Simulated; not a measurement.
Input file:

```
crystal:
  lattice:
    - [0.0, 2.7983328972, 2.7983328972]
    - [2.7983328972, 0.0, 2.7983328972]
    - [2.7983328972, 2.7983328972, 0.0]
  atoms:
    - { symbol: Al, position: [0.5, 0.5, 0.5] }
    - { symbol: Ni, position: [0.25, 0.25, 0.25] }
    - { symbol: Ni, position: [0.0, 0.0, 0.0] }
    - { symbol: Ni, position: [0.75, 0.75, 0.75] }
basis:
  ecutwfc: 520.0
kpoints:
  mp_grid: { grid: [14, 14, 14] }
hamiltonian:
  xc: pbesol
  pseudopotentials: { kind: paw, paw: { folder: soft_1 } }
scf:
  occupations: { method: gaussian, width: 0.15 }
output:
  forces: true
  stress: true
  eigenvalues: true
  write_density: true
  write_potential: true
  elf: true
  volumetric_format: npy
```

Command:

```sh
dft run input.yaml --threads 4 --pin off --max-ram 8192MiB --backend cpu --events-out ev --progress --plain --runs-dir out
```

Below, planes, directions and counts refer to the conventional cell (a = 5.60 Å, b = 5.60 Å, c = 5.60 Å, α = 90.00°, β = 90.00°, γ = 90.00°).

Space group Fm-3m; a cell that goes back to a database of computed crystals (as listed there, or changed since), not necessarily the ambient phase; computed without spin polarisation; PAW files of the earlier set (soft_1).

These are results of an electronic-structure code, DFT PBEsol, scalar-relativistic, plane waves, PAW, not measurements.

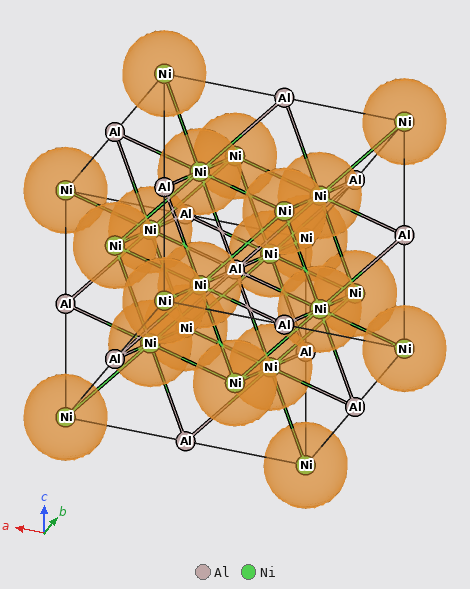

AlNi3. Isosurface of the valence charge density (pseudo) at 0.6 e/Å³ (orange), seen at an oblique angle. Sticks mark near contacts.

Core electrons are frozen (PAW), and the valence fields are smoothed inside the atomic spheres.

> How is the density connected at this value?

At this value the density breaks into separate islands; it holds about 80 % of the electrons treated as valence (semicore included). It bridges none of the near contacts. It is pinched off along the shortest Al–Ni (2.42 Å) and Ni–Ni (2.42 Å) contacts. On the grid the lowest density along these lines, outside the cores, is 0.26 e/Å³ (Al–Ni, 2.42 Å) and 0.36 e/Å³ (Ni–Ni, 2.42 Å).

> Does the calculation make it a metal, or give it a gap?

It is gapless in this calculation (a metal or semimetal).

Timing: the PBEsol single point behind this (4 atoms in its input) took 3.5 s (wall time) on 4 threads of AMD EPYC 7R43 (Zen 3), with a peak memory of 0.52 GiB. The host was shared with other jobs. The program was a development build.
